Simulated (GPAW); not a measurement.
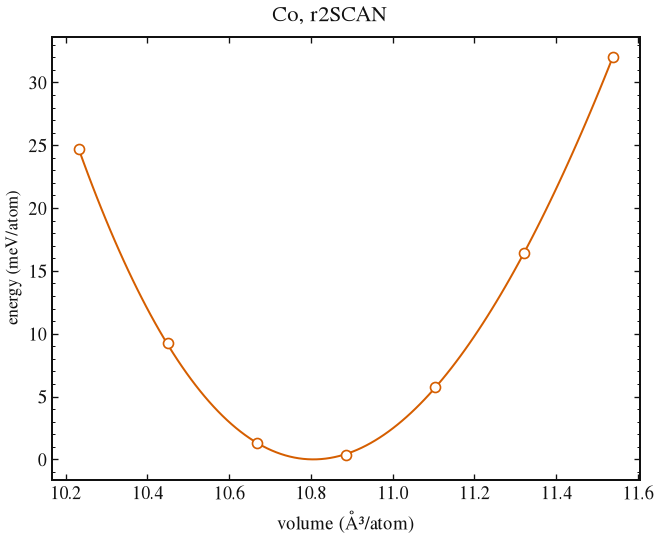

Plotted: energy against volume for Co, space group P-3m1 (No. 164).

Starting cell:
```yaml
crystal:
  lattice:
    - [2.48736, 0.00000, 0.00000]
    - [-1.24368, 2.15412, 0.00000]
    - [0.00000, 0.00000, 4.06329]
  atoms:
    - { symbol: Co, position: [0.33333, 0.66667, 0.74014] }
    - { symbol: Co, position: [0.66667, 0.33333, 0.25986] }
```

Method: PAW DFT in plane waves, on a grid or in atomic orbitals, collinear spins; energies at scaled volumes of the given cell, shape and fractions fixed, counted from the fit's minimum, third-order Birch-Murnaghan fit (GPAW 26.7.0). Level: r2SCAN, collinear spin.

```tsv
setting	value
k mesh	10×10×5
occupations	Fermi–Dirac
smearing width	0.05 eV
potentials	GPAW PAW data sets (gpaw data 1.2.1)
wave cutoff	600 eV
program settings	basis pw
```

From this curve and the settings, what does the calculation give for the pressure and cell moment at the same points?

The pressure falls from 12.84 GPa at volume 10.23 Å³/atom to −14.63 GPa at 11.54 Å³/atom, and changes sign near 10.74 Å³/atom. The cell moment rises from 3.51 μB at volume 10.23 Å³/atom to 3.57 μB at 11.54 Å³/atom.

```json
{"volume (Å³/atom)": "10.23", "pressure (GPa)": "12.84", "cell moment (μB)": "3.51"}
{"volume (Å³/atom)": "10.45", "pressure (GPa)": "6.87", "cell moment (μB)": "3.53"}
{"volume (Å³/atom)": "10.67", "pressure (GPa)": "1.54", "cell moment (μB)": "3.54"}
{"volume (Å³/atom)": "10.89", "pressure (GPa)": "-3.25", "cell moment (μB)": "3.55"}
{"volume (Å³/atom)": "11.10", "pressure (GPa)": "-7.52", "cell moment (μB)": "3.56"}
{"volume (Å³/atom)": "11.32", "pressure (GPa)": "-11.28", "cell moment (μB)": "3.56"}
{"volume (Å³/atom)": "11.54", "pressure (GPa)": "-14.63", "cell moment (μB)": "3.57"}
```

Limits of the calculation: the fit and the printed pressures may not fully agree, or the minimum may lie near the end of the range; the atomic fractions, and in a volume scan the shape, are frozen while scaling, which makes layered, chain and framework solids too stiff.

Cost: the r2SCAN equation of state behind this (2 atoms in its input) needed 6.1 min of wall time on 4 MPI ranks of Intel Xeon Platinum 8259CL (Skylake/Cascade Lake). The host was shared with other jobs, which can slow a run.
